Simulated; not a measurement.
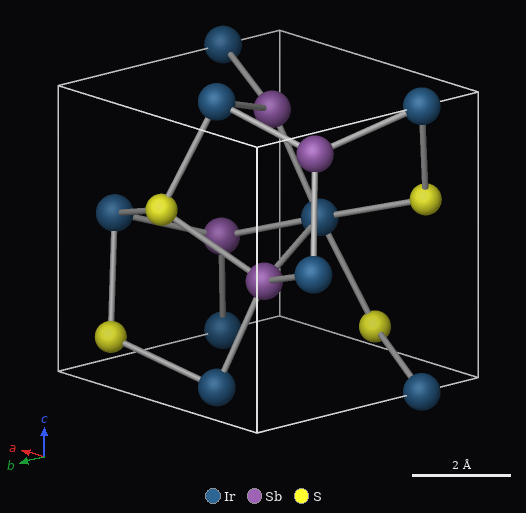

The figure gives a ball-and-stick picture of the atoms, viewed from a general direction. Lines trace the edges of the conventional unit cell.

The stoichiometry is SbIrS. The space group is Pca2_1 (No. 29); the lattice is primitive orthorhombic. Atoms per cell: 12 (4 Sb, 4 Ir, 4 S). Each Ir atom is coordinated by three Sb and three S in a distorted octahedral arrangement (about 2.5 Å to Sb, 2.6 Å to S). The Sb atoms are each bonded to three Ir and one S in a distorted tetrahedral arrangement (about 2.5 Å to Ir, 2.6 Å to S). S is coordinated by three Ir and one Sb in a distorted tetrahedral arrangement (about 2.6 Å to Ir, 2.6 Å to Sb). The bonds build a three-dimensional framework.

Note that this is a structure as deposited in the Crystallography Open Database, scaled to 102.6 % of the listed volume, and that it hasn't been relaxed. It went into a calculation with the program.

At this level of theory the cell isn't at rest (compressed, at 6 GPa and force components up to 3.2 eV/Å), so its distances can differ from those at equilibrium, the more so the softer the solid.

The run behind this (12 atoms in its input) needed 5.7 min (wall time) on one thread (processor not recorded). The program was a development build.
